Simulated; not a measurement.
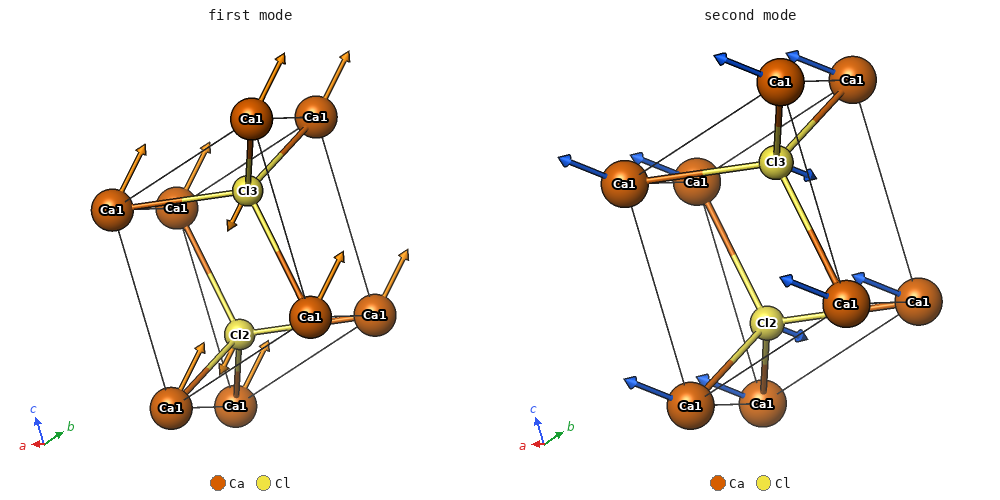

The system is CaCl2 (Fm-3m, No. 225; 3 atoms in the cell); the picture shows the reference structure; its two panels give the patterns of the first and the second mode as arrows. The energy is mapped over two normal modes frozen in (zone-centre modes of the 3-atom cell of this scan). Coordinates scanned: (1) amplitude of mode 4 (157 cm⁻¹), largest displacement; (2) amplitude of mode 5 (157 cm⁻¹), largest displacement. Nothing is relaxed (the cell and all other modes fixed). The scan uses an 11 × 11 grid; 21 points were computed and 100 follow by symmetry. Points are written as (first, second). All energies are given in meV per cell relative to the lowest grid point. The calculation used an electronic-structure code, DFT r2SCAN, scalar-relativistic, plane waves, PAW. Settings: cutoff 500 eV, k-mesh 6×6×6, gaussian smearing 0.05 eV, no spin polarisation.

Its coordinates:

```xyz
3
Lattice="0.0000 3.3499 3.3499 3.3499 0.0000 3.3499 3.3499 3.3499 0.0000" Properties=species:S:1:pos:R:3 pbc="T T T"
Ca    0.0000    0.0000    0.0000
Cl    1.6750    1.6750    1.6750
Cl    5.0249    5.0249    5.0249
```

The input of one point:

```yaml
crystal:
  lattice:
    - [0.0, 3.3499451925, 3.3499451925]
    - [3.3499451925, 0.0, 3.3499451925]
    - [3.3499451925, 3.3499451925, 0.0]
  atoms:
    - { symbol: Ca, position: [0.0, 0.0, 0.0] }
    - { symbol: Cl, position: [0.25, 0.25, 0.25] }
    - { symbol: Cl, position: [0.75, 0.75, 0.75] }
basis:
  ecutwfc: 500
kpoints:
  mp_grid: { grid: [6, 6, 6] }
hamiltonian:
  xc: r2scan
scf:
  occupations: { method: gaussian, width: 0.05 }
output:
  forces: true
  stress: true
  eigenvalues: true
```

Range: amplitude of mode 4 (157 cm⁻¹), largest displacement from −0.230 to 0.230 Å; amplitude of mode 5 (157 cm⁻¹), largest displacement from −0.230 to 0.230 Å.

Predict the map.

Answer. The lowest grid point is at (0.000 Å, 0.000 Å). It is the only kind of minimum in the scanned range. The highest grid point, (−0.230 Å, −0.230 Å), lies 395 meV above the lowest. The gap on the k-mesh is 5.4 eV at the lowest point and runs from 5.4 to 5.4 eV over the map.

| second ↓, first → | −0.230 | −0.184 | −0.138 | −0.092 | −0.046 | 0.000 | 0.046 | 0.092 | 0.138 | 0.184 | 0.230 |
| --- | --- | --- | --- | --- | --- | --- | --- | --- | --- | --- | --- |
| 0.230 | 395 | 307 | 239 | 192 | 163 | 153 | 163 | 192 | 239 | 307 | 395 |
| 0.184 | 307 | 231 | 172 | 131 | 106 | 97 | 106 | 131 | 172 | 231 | 307 |
| 0.138 | 239 | 172 | 120 | 84 | 62 | 54 | 62 | 84 | 120 | 172 | 239 |
| 0.092 | 192 | 131 | 84 | 50 | 31 | 24 | 31 | 50 | 84 | 131 | 192 |
| 0.046 | 163 | 106 | 62 | 31 | 12 | 6 | 12 | 31 | 62 | 106 | 163 |
| 0.000 | 153 | 97 | 54 | 24 | 6 | 0 | 6 | 24 | 54 | 97 | 153 |
| −0.046 | 163 | 106 | 62 | 31 | 12 | 6 | 12 | 31 | 62 | 106 | 163 |
| −0.092 | 192 | 131 | 84 | 50 | 31 | 24 | 31 | 50 | 84 | 131 | 192 |
| −0.138 | 239 | 172 | 120 | 84 | 62 | 54 | 62 | 84 | 120 | 172 | 239 |
| −0.184 | 307 | 231 | 172 | 131 | 106 | 97 | 106 | 131 | 172 | 231 | 307 |
| −0.230 | 395 | 307 | 239 | 192 | 163 | 153 | 163 | 192 | 239 | 307 | 395 |

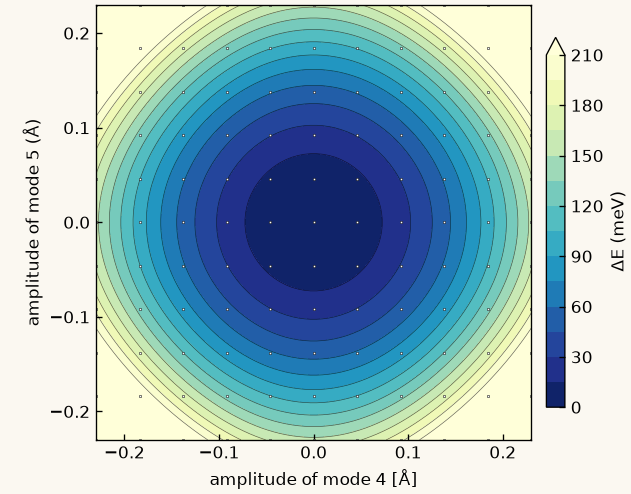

In the figure: filled contours, dots at the grid points, one colour for all values above the top of the scale. Between grid points the surface is interpolated.

The whole map (21 points run) took 4.5 min on 1 thread of Arm Neoverse V2, on a shared host.
